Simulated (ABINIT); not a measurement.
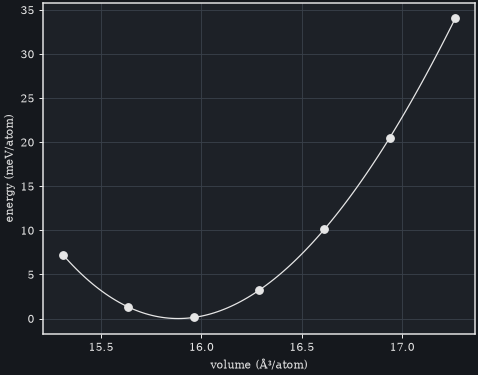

The picture above shows the energy against volume for TiAl₃, space group Pmm2 (No. 25).

Structure:
```cif
data_structure
_symmetry_space_group_name_H-M 'P 1'
_symmetry_Int_Tables_number 1
_cell_length_a 2.8397
_cell_length_b 4.6813
_cell_length_c 4.9007
_cell_angle_alpha 90.000
_cell_angle_beta 90.000
_cell_angle_gamma 90.000
_cell_volume 65.15
loop_
_atom_site_label
_atom_site_type_symbol
_atom_site_fract_x
_atom_site_fract_y
_atom_site_fract_z
_atom_site_occupancy
Ti1 Ti 0.00000 0.50000 0.16592 1
Al1 Al 0.00000 0.00000 0.83590 1
Al2 Al 0.50000 0.00000 0.33091 1
Al3 Al 0.50000 0.50000 0.66727 1
```

Calculation (ABINIT 10.8.3): plane-wave DFT, no spin polarisation; energies at scaled volumes of the given cell, shape and fractions fixed, counted from the fit's minimum, third-order Birch-Murnaghan fit. Level: PBEsol.

k mesh 9×6×6; occupations Fermi–Dirac; smearing width 0.05 eV; potentials PseudoDojo NC SR PBEsol v0.4.1 standard; wave cutoff 1143 eV.

From this curve and the settings, what does the calculation give for the pressure at the same points?

The pressure falls from 4.16 GPa at volume 15.31 Å³/atom to −7.36 GPa at 17.26 Å³/atom, and changes sign near 15.89 Å³/atom.

```tsv
volume (Å³/atom)	pressure (GPa)
15.31	4.16
15.64	1.70
15.96	-0.51
16.29	-2.50
16.61	-4.30
16.94	-5.91
17.26	-7.36
```

Caveats: pressures at fixed basis lie under the slope of the energies; shape and atomic fractions are frozen while scaling, which makes layered, chain and framework solids too stiff.

Time and hardware: the PBEsol equation of state behind this (4 atoms in its input) took 8.8 min on 4 MPI ranks of Intel Xeon Platinum 8488C (Sapphire Rapids). Launch command: `mpirun --bind-to none -np 4 abinit run.abi > log 2>&1`. The host was shared with other jobs.
